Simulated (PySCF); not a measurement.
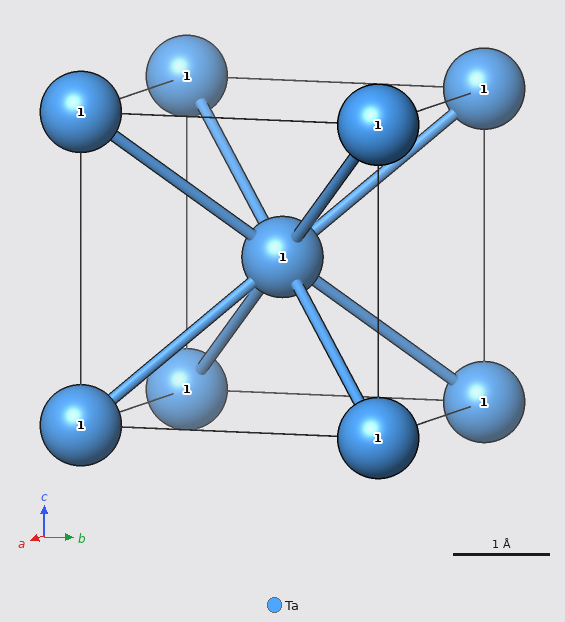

**Figure 1.** The structure (ball-and-stick view of the cell 2 times as large as that of the calculation, set on its symmetry axes, seen slightly off an axis; atoms are numbered from 1 in the order of the input). Near neighbours in the crystal (not all of them lie inside the picture): Ta has 8 Ta at 2.86 Å.

Ta: density-of-states run (part 1 of 3)

- system: Ta (Im-3m, 1 atom in the cell)
- method: Kohn-Sham DFT of a periodic cell in Gaussian orbitals, PBE, DZVP-MOLOPT-SR/GTH-PBE, no spin polarisation (PySCF 2.14.0)

The structure derives from an entry of the Crystallography Open Database.

The input
```python
import json
import numpy as np
from pyscf.pbc import gto, scf, dft, df

cell = gto.Cell()
cell.a = '''
 -1.6512800000    1.6512800000    1.6512800000
  1.6512800000   -1.6512800000    1.6512800000
  1.6512800000    1.6512800000   -1.6512800000'''
cell.atom = '''
Ta   0.0000000000    0.0000000000    0.0000000000'''
cell.unit = 'A'
cell.basis = 'DZVP-MOLOPT-SR-GTH-q13'
cell.pseudo = 'GTH-PBE-q13'
cell.ke_cutoff = 88  # hartree
cell.exp_to_discard = 0.02
cell.precision = 1e-08
cell.space_group_symmetry = True
cell.symmorphic = False
cell.max_memory = 5880  # MB
cell.verbose = 4
cell.build()

res = {}
kpts = cell.make_kpts([12, 12, 12], space_group_symmetry=True, time_reversal_symmetry=True)
cell.space_group_symmetry = False  # the mesh holds the operations; no search on the supercells of the integral code
mf = dft.KRKS(cell, kpts, xc='pbe')
mf = mf.multigrid_numint()
mf = mf.smearing(sigma=0.00183747, method='fermi')  # hartree
mf.conv_tol = 1e-07
mf.max_cycle = 60

mf.kernel()
res.update(converged=bool(mf.converged), e_tot=mf.e_tot, nelec=cell.nelectron, nao=cell.nao, mesh=list(map(int, cell.mesh)), a=cell.lattice_vectors().tolist(), coords=cell.atom_coords().tolist(),
           mo_energy=[np.real(x).tolist() for x in mf.mo_energy], mo_occ=[np.real(x).tolist() for x in mf.mo_occ])
res.update(e_free=mf.e_free, e_zero=mf.e_zero)
res.update(kpts=kpts.kpts_scaled_ibz.tolist(), weights=kpts.weights_ibz.tolist())
res['parts'] = {k: float(np.real(v)) for k, v in mf.scf_summary.items() if np.isscalar(v)}
json.dump(res, open('results.json', 'w'))
if not mf.converged:
    raise SystemExit('SCF not converged')

print('levels (eV)')
for i, kp in enumerate(res['kpts'][:40]):
    print('k %7.4f %7.4f %7.4f  ' % tuple(kp), ' '.join('%.3f' % (x * 27.211386) for x in res['mo_energy'][i][:12]))

mf = mf.to_khf()  # unfold to the whole mesh
kpts = mf.kpts
# Mulliken populations
dm, s = np.asarray(mf.make_rdm1()), np.asarray(mf.get_ovlp())
sites = cell.aoslice_by_atom()[:, 2:]
tot = np.einsum('kij,kji->i', dm, s).real / len(kpts)
res['mulliken'] = [cell.atom_charge(i) - tot[a0:a1].sum() for i, (a0, a1) in enumerate(sites)]
print('Mulliken charges', np.round(res['mulliken'], 5))

# density of states, Gaussians of 0.15 eV
e = np.asarray(mf.mo_energy).real.reshape(1, -1) * 27.211386
ef = mf.get_fermi()
ef = np.max(ef) * 27.211386
x = np.arange(-15, 10.01, 0.1) + round(ef, 1)
dos = np.exp(-((x[:, None, None] - e) / 0.15) ** 2 / 2).sum(-1).T / (0.15 * np.sqrt(2 * np.pi) * len(kpts)) * 2
res.update(dos_e=x.tolist(), dos=dos.tolist())
for a, b in zip(x[::5], dos.T[::5]):
    print('%8.2f' % a, ' '.join('%9.4f' % y for y in b))

# density on a uniform mesh
grids = dft.gen_grid.UniformGrids(cell)
grids.mesh = [17, 17, 17]
grids.build()
ni = dft.numint.KNumInt()
rho = [ni.get_rho(cell, x, grids, kpts) for x in [dm]]
np.save('rho.npy', np.reshape(rho, (-1, *grids.mesh)))
res['done'] = True
json.dump(res, open('results.json', 'w'))
```

Run on 4 threads of Intel Xeon @ 2.50GHz (Skylake/Cascade Lake), 64 GiB of memory available, shared host.

Launch command:
```bash
OMP_NUM_THREADS=4 python -u run.py > log
```

The program's output
```
UserWarning: Electron number 13 and spin 0 are not consistent in cell

  warnings.warn('Electron number %d and spin %d are not consistent '
Discarded 0 diffused primitive functions, 0 contracted functions

PySCF version 2.14.0

[INPUT] verbose = 4
[INPUT] num. atoms = 1
[INPUT] num. electrons = 13
[INPUT] charge = 0
[INPUT] spin (= nelec alpha-beta = 2S) = 0
[INPUT] symmetry False subgroup None
[INPUT] Mole.unit = A
[INPUT] Symbol           X                Y                Z      unit          X                Y                Z       unit  Magmom
[INPUT]  1 Ta     0.000000000000   0.000000000000   0.000000000000 AA    0.000000000000   0.000000000000   0.000000000000 Bohr   0.0

nuclear repulsion = -49.2739117127199
number of shells = 4
number of NR pGTOs = 96
number of NR cGTOs = 26
basis = DZVP-MOLOPT-SR-GTH-q13
ecp = {}
lattice vectors  a1 [-3.120466955, 3.120466955, 3.120466955]
                 a2 [3.120466955, -3.120466955, 3.120466955]
                 a3 [3.120466955, 3.120466955, -3.120466955]
dimension = 3
low_dim_ft_type = None
Cell volume = 121.54
exp_to_discard = 0.02
rcut = 31.84744199325403 (nimgs = [8 8 8])
precision = 1e-08
pseudo = GTH-PBE-q13
ke_cutoff = 88
    = [25 25 25] mesh (15625 PWs)
[Cell] Point group symbol:  m-3m
time reversal: False
k-points in IBZ                         weights
  0:  0.000000,  0.000000,  0.000000    1/1728
  1:  0.500000,  0.500000,  0.000000    6/1728
  2:  0.500000,  0.500000,  0.500000    1/1728
  3:  0.583333,  0.416667,  0.000000    12/1728
  4:  0.583333,  0.500000,  0.500000    12/1728
  5:  0.583333,  0.583333,  0.416667    6/1728
  6:  0.666667,  0.333333, -0.000000    12/1728
  7:  0.666667,  0.500000,  0.416667    24/1728
  8:  0.666667,  0.500000,  0.500000    12/1728
  9:  0.666667,  0.583333,  0.416667    24/1728
 10:  0.666667,  0.666667,  0.333333    6/1728
 11:  0.666667,  0.666667,  0.666667    8/1728
 12:  0.750000,  0.250000,  0.000000    12/1728
 13:  0.750000,  0.416667,  0.416667    8/1728
 14:  0.750000,  0.500000,  0.416667    48/1728
 15:  0.750000,  0.500000,  0.500000    12/1728
 16:  0.750000,  0.583333,  0.333333    24/1728
 17:  0.750000,  0.583333,  0.416667    24/1728
 18:  0.750000,  0.666667,  0.333333    24/1728
 19:  0.750000,  0.666667,  0.583333    48/1728
 20:  0.750000,  0.750000,  0.250000    6/1728
 21:  0.750000,  0.750000,  0.500000    24/1728
 22:  0.750000,  0.750000,  0.750000    2/1728
 23:  0.833333,  0.166667,  0.000000    12/1728
 24:  0.833333,  0.416667,  0.416667    24/1728
 25:  0.833333,  0.500000,  0.333333    24/1728
 26:  0.833333,  0.500000,  0.416667    48/1728
 27:  0.833333,  0.500000,  0.500000    12/1728
 28:  0.833333,  0.583333,  0.333333    48/1728
 29:  0.833333,  0.583333,  0.416667    24/1728
 30:  0.833333,  0.583333,  0.583333    24/1728
 31:  0.833333,  0.666667,  0.250000    24/1728
 32:  0.833333,  0.666667,  0.333333    24/1728
 33:  0.833333,  0.666667,  0.500000    48/1728
 34:  0.833333,  0.750000,  0.250000    24/1728
 35:  0.833333,  0.750000,  0.416667    48/1728
 36:  0.833333,  0.750000,  0.750000    24/1728
 37:  0.833333,  0.833333,  0.166667    6/1728
 38:  0.833333,  0.833333,  0.333333    24/1728
 39:  0.833333,  0.833333,  0.666667    12/1728
 40:  0.833333,  0.833333,  0.750000    24/1728
 41:  0.833333,  0.833333,  0.833333    8/1728
 42:  0.916667,  0.083333, -0.000000    12/1728
 43:  0.916667,  0.416667,  0.333333    24/1728
 44:  0.916667,  0.416667,  0.416667    24/1728
 45:  0.916667,  0.500000,  0.333333    48/1728
 46:  0.916667,  0.500000,  0.416667    48/1728
 47:  0.916667,  0.500000,  0.500000    12/1728
 48:  0.916667,  0.583333,  0.250000    24/1728
 49:  0.916667,  0.583333,  0.333333    48/1728
 50:  0.916667,  0.583333,  0.416667    24/1728
 51:  0.916667,  0.583333,  0.500000    48/1728
 52:  0.916667,  0.666667,  0.250000    48/1728
 53:  0.916667,  0.666667,  0.333333    24/1728
 54:  0.916667,  0.666667,  0.416667    48/1728
 55:  0.916667,  0.750000,  0.166667    24/1728
 56:  0.916667,  0.750000,  0.250000    24/1728
 57:  0.916667,  0.750000,  0.333333    48/1728
 58:  0.916667,  0.750000,  0.666667    24/1728
 59:  0.916667,  0.750000,  0.750000    24/1728
 60:  0.916667,  0.833333,  0.166667    24/1728
 61:  0.916667,  0.833333,  0.250000    48/1728
 62:  0.916667,  0.833333,  0.666667    48/1728
 63:  0.916667,  0.833333,  0.750000    48/1728
 64:  0.916667,  0.833333,  0.833333    24/1728
 65:  0.916667,  0.916667,  0.083333    6/1728
 66:  0.916667,  0.916667,  0.166667    24/1728
 67:  0.916667,  0.916667,  0.583333    12/1728
 68:  0.916667,  0.916667,  0.666667    24/1728
 69:  0.916667,  0.916667,  0.750000    24/1728
 70:  0.916667,  0.916667,  0.833333    24/1728
 71:  0.916667,  0.916667,  0.916667    8/1728

******** <class 'pyscf.pbc.scf.smearing.SmearingKsymAdaptedKRKS'> ********
method = SmearingKsymAdaptedKRKS
initial guess = minao
damping factor = 0
level_shift factor = 0
DIIS = <class 'pyscf.scf.diis.CDIIS'>
diis_start_cycle = 1
diis_space = 8
diis_damp = 0
SCF conv_tol = 1e-07
SCF conv_tol_grad = None
SCF max_cycles = 60
direct_scf = True
direct_scf_tol = 1e-13

******** PBC SCF flags ********
N kpts (BZ) = 1728
N kpts (IBZ) = 72
Exchange divergence treatment (exxdiv) = ewald
    madelung (= occupied orbital energy shift) = 0.048593601294601274
    Total energy shift due to Ewald probe charge = -1/2 * Nelec*madelung = -0.315858408415
DF object = <pyscf.pbc.df.fft.FFTDF object>
XC functionals = pbe
small_rho_cutoff = 0
Uniform grid, mesh = [25 25 25]
Set gradient conv threshold to 0.000316228
nelec by numeric integration = 13.0
init E= -58.8001885487369
    sigma = 0.00183747  Optimized mu = 0.706148673736  entropy = 0.330405242775
nelec by numeric integration = 12.999999999999996
    Total E(T) = -58.2095982384396  Free energy = -58.210205348161  E0 = -58.2099017933003
cycle= 1 E= -58.2095982384396  delta_E= 0.591  |g|= 1.98  |ddm|= 33.6
    sigma = 0.00183747  Optimized mu = 0.667934009409  entropy = 0.183733530104
nelec by numeric integration = 13.000000000000014
    Total E(T) = -58.2248253691727  Free energy = -58.2251629740223  E0 = -58.2249941715975
cycle= 2 E= -58.2248253691727  delta_E= -0.0152  |g|= 1.14  |ddm|= 25.1
    sigma = 0.00183747  Optimized mu = 0.68231091897  entropy = 0.29338606048
nelec by numeric integration = 12.999999999999998
    Total E(T) = -58.2332225549024  Free energy = -58.2337616429869  E0 = -58.2334920989446
cycle= 3 E= -58.2332225549024  delta_E= -0.0084  |g|= 0.0156  |ddm|= 8.58
    sigma = 0.00183747  Optimized mu = 0.681932216231  entropy = 0.292585995574
nelec by numeric integration = 13.0
    Total E(T) = -58.2332254611995  Free energy = -58.2337630791887  E0 = -58.2334942701941
cycle= 4 E= -58.2332254611995  delta_E= -2.91e-06  |g|= 0.000197  |ddm|= 0.0968
    sigma = 0.00183747  Optimized mu = 0.681928685532  entropy = 0.292556944373
nelec by numeric integration = 12.999999999999996
    Total E(T) = -58.2332255148807  Free energy = -58.2337630794893  E0 = -58.233494297185
cycle= 5 E= -58.2332255148807  delta_E= -5.37e-08  |g|= 1.86e-05  |ddm|= 0.00212
    sigma = 0.00183747  Optimized mu = 0.68192911657  entropy = 0.29256032476
nelec by numeric integration = 13.000000000000004
    Total E(T) = -58.2332255086719  Free energy = -58.2337630794919  E0 = -58.2334942940819
Extra cycle  E= -58.2332255086719  delta_E= 6.21e-09  |g|= 1.19e-05  |ddm|= 0.000283
converged SCF energy = -58.2332255086719
levels (eV)
k  0.0000  0.0000  0.0000   -48.442 -14.643 -14.643 -14.643 10.688 19.358 19.358 19.358 22.705 22.705 35.637 35.637
k  0.5000  0.5000  0.0000   -48.325 -15.816 -15.022 -14.650 14.209 17.065 20.192 22.550 23.583 26.445 30.391 32.885
k  0.5000  0.5000  0.5000   -48.238 -15.461 -15.461 -15.461 14.779 14.779 25.500 25.500 25.500 28.016 28.016 28.016
k  0.5833  0.4167  0.0000   -48.333 -15.743 -14.998 -14.650 14.197 17.185 19.471 22.618 23.439 25.537 31.257 33.318
k  0.5833  0.5000  0.5000   -48.244 -15.485 -15.432 -15.409 14.956 15.001 23.843 23.889 25.557 27.899 28.719 29.461
k  0.5833  0.5833  0.4167   -48.250 -15.460 -15.404 -15.404 15.104 15.220 23.329 23.329 24.850 26.174 30.632 30.632
k  0.6667  0.3333 -0.0000   -48.354 -15.539 -14.930 -14.649 13.892 17.530 18.562 22.427 23.131 23.715 33.321 34.453
k  0.6667  0.5000  0.4167   -48.255 -15.505 -15.427 -15.290 15.303 15.401 21.488 23.421 24.799 27.614 29.837 30.497
k  0.6667  0.5000  0.5000   -48.260 -15.552 -15.354 -15.267 15.387 15.651 21.596 21.610 25.719 27.521 29.222 31.401
k  0.6667  0.5833  0.4167   -48.266 -15.505 -15.327 -15.275 15.564 15.725 21.579 21.608 24.715 25.358 31.750 32.542
k  0.6667  0.6667  0.3333   -48.284 -15.420 -15.251 -15.251 15.838 16.069 21.169 21.169 23.372 23.795 34.631 34.631
k  0.6667  0.6667  0.6667   -48.311 -15.459 -15.459 -14.793 16.147 17.548 17.548 23.193 23.193 27.471 30.691 30.691
k  0.7500  0.2500  0.0000   -48.384 -15.253 -14.836 -14.647 12.985 18.052 18.490 21.931 22.074 22.863 35.759 35.848
k  0.7500  0.4167  0.4167   -48.268 -15.490 -15.490 -15.114 15.879 15.879 19.325 23.664 23.664 28.780 30.053 30.053
k  0.7500  0.5000  0.4167   -48.274 -15.570 -15.351 -15.114 15.774 16.145 19.557 21.865 24.645 27.394 30.026 32.318
k  0.7500  0.5000  0.5000   -48.282 -15.641 -15.246 -15.067 15.633 16.674 19.707 20.295 25.949 26.803 29.622 33.178
k  0.7500  0.5833  0.3333   -48.286 -15.512 -15.270 -15.119 15.948 16.177 19.894 21.354 23.559 25.122 32.735 34.313
k  0.7500  0.5833  0.4167   -48.289 -15.584 -15.219 -15.073 15.745 16.573 19.778 20.468 24.937 25.119 31.705 34.349
k  0.7500  0.6667  0.3333   -48.308 -15.434 -15.146 -15.083 15.610 16.803 19.935 20.435 23.115 23.725 34.917 36.636
k  0.7500  0.6667  0.5833   -48.314 -15.606 -15.268 -14.781 15.786 17.210 18.131 22.590 23.551 28.378 28.777 32.511
k  0.7500  0.7500  0.2500   -48.333 -15.274 -15.044 -15.044 14.903 17.624 19.847 19.847 21.778 23.697 38.767 38.767
k  0.7500  0.7500  0.5000   -48.325 -15.605 -15.140 -14.768 15.482 17.145 18.020 22.239 23.478 26.939 30.379 33.907
k  0.7500  0.7500  0.7500   -48.317 -15.235 -15.235 -15.235 17.350 17.350 17.350 23.731 23.731 25.633 31.650 31.650
k  0.8333  0.1667  0.0000   -48.413 -14.954 -14.740 -14.645 11.848 18.650 18.959 20.534 21.988 22.727 36.290 37.102
k  0.8333  0.4167  0.4167   -48.287 -15.574 -15.400 -14.940 16.238 16.773 17.873 22.308 23.947 28.649 29.274 31.868
k  0.8333  0.5000  0.3333   -48.293 -15.584 -15.321 -14.941 16.248 16.492 18.375 21.860 23.531 27.348 30.294 33.356
k  0.8333  0.5000  0.4167   -48.296 -15.656 -15.230 -14.927 15.644 17.207 18.483 20.914 24.709 27.026 30.034 33.833
k  0.8333  0.5000  0.5000   -48.304 -15.729 -15.135 -14.862 15.156 17.977 18.267 20.624 25.694 26.190 29.997 34.774
k  0.8333  0.5833  0.3333   -48.309 -15.559 -15.167 -14.931 15.593 16.969 18.899 20.875 23.509 25.130 32.366 35.582
k  0.8333  0.5833  0.4167   -48.311 -15.664 -15.110 -14.865 15.170 17.711 18.371 20.840 24.700 25.221 31.351 35.959
k  0.8333  0.5833  0.5833   -48.318 -15.717 -15.134 -14.743 15.052 17.183 18.945 22.336 23.860 27.653 29.169 33.119
k  0.8333  0.6667  0.2500   -48.332 -15.396 -15.057 -14.928 14.948 17.466 19.199 20.262 22.683 23.836 34.792 37.377
k  0.8333  0.6667  0.3333   -48.331 -15.484 -15.039 -14.872 14.882 17.612 18.665 20.694 23.349 23.848 33.635 37.133
k  0.8333  0.6667  0.5000   -48.325 -15.671 -15.094 -14.741 15.026 17.239 18.507 22.308 23.620 26.749 30.292 33.755
k  0.8333  0.7500  0.2500   -48.358 -15.237 -14.941 -14.876 13.989 18.316 19.070 19.960 21.591 23.810 36.437 37.918
k  0.8333  0.7500  0.4167   -48.344 -15.543 -14.991 -14.733 14.654 17.418 17.990 21.940 23.492 24.883 32.574 35.100
k  0.8333  0.7500  0.7500   -48.318 -15.434 -15.222 -15.021 16.757 17.298 17.674 23.587 23.676 26.407 30.327 31.888
k  0.8333  0.8333  0.1667   -48.386 -15.020 -14.842 -14.842 12.929 19.296 19.296 19.637 20.474 23.707 37.610 39.637
k  0.8333  0.8333  0.3333   -48.369 -15.352 -14.867 -14.715 13.678 17.851 18.063 21.639 22.984 23.343 35.019 36.344
k  0.8333  0.8333  0.6667   -48.319 -15.526 -15.183 -14.943 16.353 16.960 18.256 23.395 23.693 27.068 29.498 32.939
Mulliken charges [-0.]
```

Time and hardware: the PySCF run behind this took 4.1 min of wall time on 4 threads of Intel Xeon Platinum 8259CL (Skylake/Cascade Lake). The machine was shared with other jobs.
